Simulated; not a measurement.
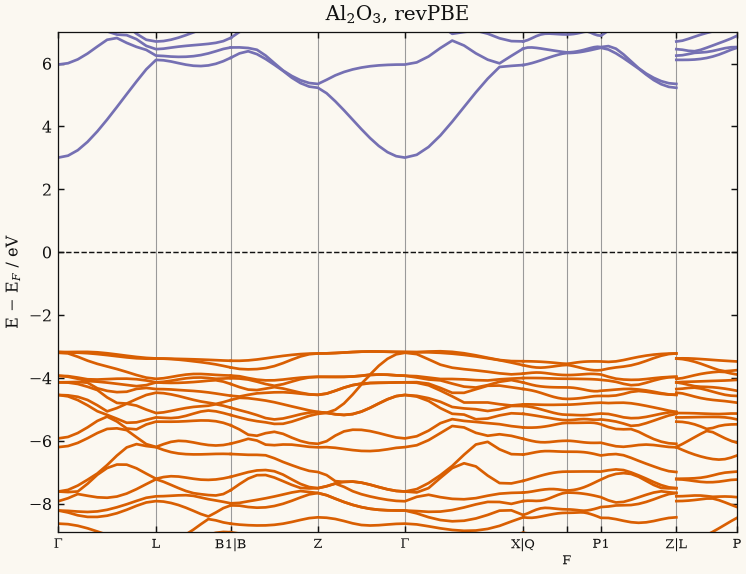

Band structure. Energies are counted from the Fermi level.

What lattice type does the k path imply?

A rhombohedral lattice: the path Γ–L–B1|B–Z–Γ–X|Q–F–P1–Z|L–P runs through the special points of its Brillouin zone.

System: Al$_{2}$O$_{3}$, space group R-3, 10 atoms in the primitive cell.

```cif
data_structure
_symmetry_space_group_name_H-M 'R-3:H'
_symmetry_Int_Tables_number 148
_cell_length_a 4.7976
_cell_length_b 4.7976
_cell_length_c 13.3881
_cell_angle_alpha 90.000
_cell_angle_beta 90.000
_cell_angle_gamma 120.000
_cell_volume 266.87
loop_
_atom_site_label
_atom_site_type_symbol
_atom_site_symmetry_multiplicity
_atom_site_Wyckoff_symbol
_atom_site_fract_x
_atom_site_fract_y
_atom_site_fract_z
_atom_site_occupancy
Al1 Al 6 c 0.00000 0.00000 0.30680 1
Al2 Al 3 b 0.33333 0.66667 0.16667 1
Al3 Al 3 a 0.00000 0.00000 0.00000 1
O1 O 18 f 0.34542 0.97890 0.25854 1
```

Computed with an electronic-structure code: revPBE, built-in PAW, no spin polarisation, no spin-orbit coupling, 5×5×5 k mesh, 420 eV cutoff.

Is there a gap? Give its size, its kind and where the band edges lie.

An insulator. The gap along this path is 6.16 eV, from the valence-band top between Γ and X to the conduction-band bottom at Γ; the smallest direct gap, at Γ, is only slightly larger at 6.18 eV. At Γ the top valence band lies only 0.02 eV lower.

How much do the top valence band and the lowest conduction band disperse along the path?

The top valence band spans 0.4 eV and the lowest conduction band 3.5 eV.

The PAW data sets were made with another functional. LDA, GGA and most meta-GGA functionals understate gaps. The cell is at 12 GPa in this functional. The usual form of Al2O3 is corundum. In reduced coordinates of the cell that was run, L is (0.5, 0, 0), B1 is (0.5, 0.231, −0.231), B is (0.769, 0.5, 0.231), Z is (0.5, 0.5, 0.5), X is (0.365, 0, −0.365), Q is (0.635, 0.365, 0), F is (0.5, 0.5, 0), P1 is (0.635, 0.635, 0.231) and P is (0.769, 0.365, 0.365).

Time and hardware: a run of the revPBE band structure behind this (10 atoms in its input) took 4.3 s of wall time on 4 threads of Arm Neoverse V2, with a peak memory of 0.46 GiB. Command: `dft run input.yaml --threads 4 --pin off --max-ram 11264MiB --backend cpu --events-out ev --progress --plain --runs-dir out`. The host was shared with other jobs. The program was a development build.
